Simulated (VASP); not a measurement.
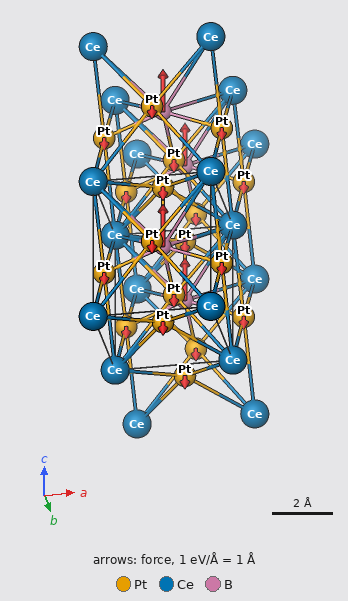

Starting geometry of solid CeBPt$_{3}$ (set up in P4mm) with the computed forces as red arrows. The picture is a ball-and-stick view of the cell of the calculation, repeated 1 × 2 × 2 with one cell outlined, seen from a free direction.

The run lets cell and atoms move.

Method: VASP 6.6.1, Kohn-Sham DFT of a periodic cell, PBE with D3, VASP PAW PBE potentials, recommended.

Input
```
SYSTEM = CeBPt3
ALGO = Normal ; EDIFF = 1E-6
EDIFFG = -0.01 ; ENCUT = 600
GGA = PE ; IBRION = 2
ISIF = 3 ; ISMEAR = -1
ISPIN = 2 ; IVDW = 11
LASPH = .True. ; LCHARG = .False.
LMAXMIX = 6 ; LORBIT = 11
LREAL = .False. ; LWAVE = .False.
MAGMOM = 0 0 0 1 0 ; NELM = 150
NSW = 60 ; PREC = Accurate
SIGMA = 0.05
```

Command:
```bash
cat potpaw_PBE.64/Pt/POTCAR potpaw_PBE.64/Ce/POTCAR potpaw_PBE.64/B/POTCAR > POTCAR
mpirun -np 1 vasp_std > vasp.out
```

### Is this structure relaxed? If not, where do the atoms go?

It isn't relaxed: the largest force vector, on the B atom, is 1.62 eV/Å. The final displacements follow the starting forces only in part (cosine between the two patterns 0.77). After 17 geometry steps the energy has fallen by 0.200 eV per cell of the calculation. Largest force component: 1.6 eV/Å at the start, 0.0069 eV/Å at the end. The pressure goes from −2.62 to 0.00 GPa. The atom that moves furthest relative to the cell is the B atom (0.19 Å along +c). Largest moves by element: B 0.19 Å, Ce 0.14 Å, Pt 0.04 Å. The volume changes by −2.3 %, with a = b 4.004 → 3.912 Å (−2.3 %), c 5.075 → 5.196 Å (+2.4 %). Some distances before and after: B–Ce 3.264 → 3.072 Å, B–Pt 2.234 → 2.120 Å, Ce–Pt 3.316 → 3.424 Å, Ce–Pt 3.150 → 3.085 Å. Among the angles between lasting bonds that change: B–Pt–B 136.1° → 123.5°, Ce–Pt–Ce 155.7° → 148.3°, Ce–Pt–B 107.3° → 112.8°. The space group stays P4mm (No. 99).

Cost: the PBE+D3 cell relaxation behind this (5 atoms in its input) took 16 min of wall time on one MPI rank of Intel Xeon 6975P-C (Granite Rapids). The host was shared, so the time is rough.
